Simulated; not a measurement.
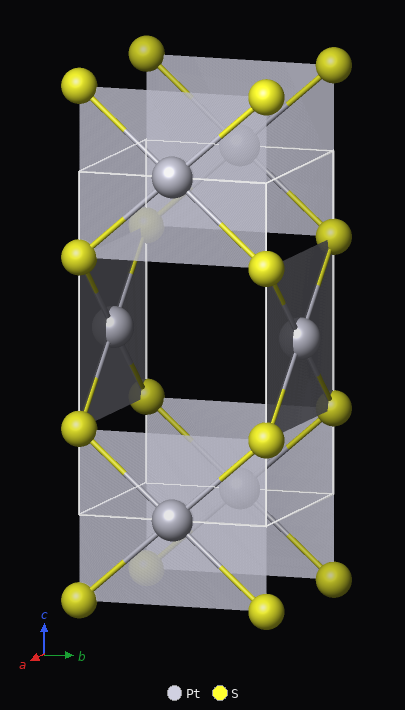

The figure gives a polyhedral picture of the atoms, viewed slightly off an axis. One conventional unit cell is outlined, and atoms on its boundary appear in each equivalent place. Some neighbours outside the box are added.

What structure is drawn here?

The stoichiometry is PtS. The atoms follow space group P4_2/mmc (No. 131); the Bravais lattice is primitive tetragonal. In the cell are 2 Pt, 2 S, which makes 2 formula units. The polyhedra are PtS4 squares; they share corners and edges. Pt bonds to four S in a distorted square planar arrangement. S bonds to four Pt in a distorted tetrahedral arrangement. The bonds build a three-dimensional framework.

The cell started as a structure listed in the Materials Project. Earlier steps of the study may have refined or changed the cell and positions. An electronic-structure calculation with the program was run on it.

The PBE single point behind this (4 atoms in its input) needed 3.6 s of wall time on one thread of Arm Neoverse V1, with a peak memory of 0.34 GiB. The host was shared, so the time is rough. The program was a development build.
